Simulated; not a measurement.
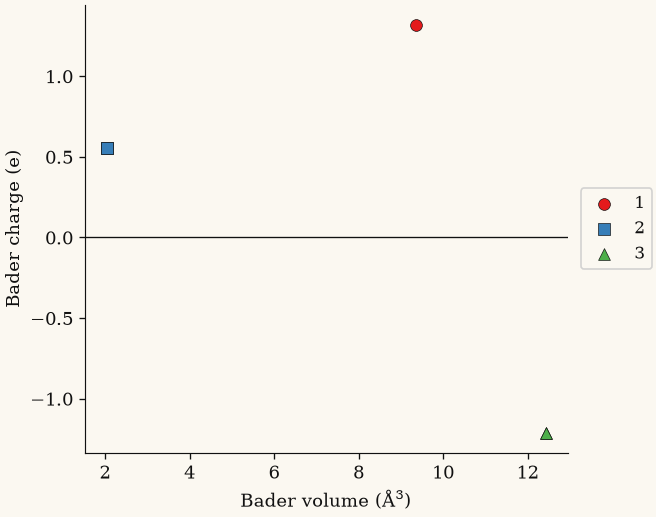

Bader charges of the atoms (positive: electrons lost), against the volumes of their basins.

Calculation on NiH₂O₂, space group P-3m1 (No. 164), 5 atoms in the cell; a = 3.15 Å, b = 3.15 Å, c = 4.45 Å, α = 90.00°, β = 90.00°, γ = 120.00°.

Method: DFT PBE+U+D3(BJ), scalar-relativistic, plane waves, PAW, Ueff = 6.2 eV on Ni d, spin-polarised, 12×12×6 k mesh, 420 eV cutoff.

### Which number is which element?

1 is Ni; 2 is H; 3 is O. The Bader charges are Ni +1.32 e, H +0.55 e and O −1.21 e.

The run may have settled in a state above the lowest, so this need not be the ground state. The atoms aren't at rest in this cell (largest force 0.4 eV/Å), so the relaxed material can differ.

The PBE+U+D3(BJ) single point behind this (5 atoms in its input) took 88 s on one thread of Arm Neoverse V2, with a peak memory of 0.73 GiB. The host was shared, and the program was a development build.
